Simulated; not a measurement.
System: GeS (a slab or sheet, periodic in two directions).

The given structure:
```xyz
4
Lattice="3.6888 0.0000 0.0000 0.0000 4.2794 0.0000 0.0000 0.0000 31.3507" Properties=species:S:1:pos:R:3 pbc="T T T"
Ge    2.7666    2.6861   14.3984
S     0.9222    0.0529   14.5953
S     2.7666    2.1926   16.7554
Ge    0.9222    0.5464   16.9523
```

How it was computed, with an electronic-structure code: a free-standing sheet under strain in its plane, atoms relaxed at each strain, energy counts from the given unstrained cell, the sheet is isolated along c, plane waves with PAW datasets, Γ-centred k mesh. Level: PBE with D3(BJ), no spin polarisation.

- wave cutoff: 420 eV
- k mesh: 8×6×1
- occupations: Gaussian
- smearing width: 0.02 eV
- boundary: isolated
- strain kind: along x

Predict the energy change against strain. The strain takes the values −2, 0, 2, 5 %.

The energy rises on both sides of the starting structure, which is therefore the lowest of these points. The energy change is 11.11 meV/cell at strain −2 % and 56.32 meV/cell at 5 %; the lowest computed point is at strain 0 % (0.00 meV/cell).

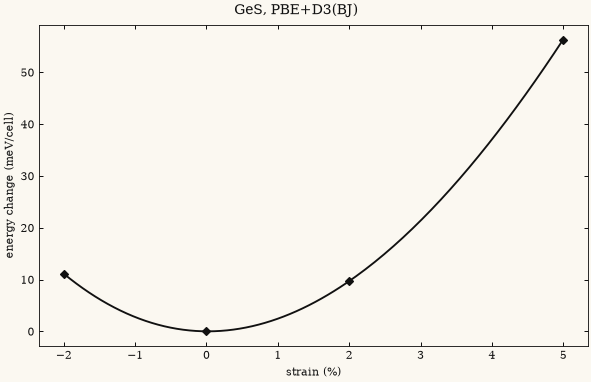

Caveats: gap smaller between mesh points; xc potential rough in thin density.

Wall times with 4 atoms in the input: PBE+D3(BJ) relaxation (3 runs), 30 to 42 s each on 2 threads of Intel Xeon Platinum 8375C (Ice Lake); PBE+D3(BJ) cell relaxation, 2 min on 2 threads of Arm Neoverse V1. Each time covers all that its run computed. The hosts were shared with other jobs. The program was a development build.
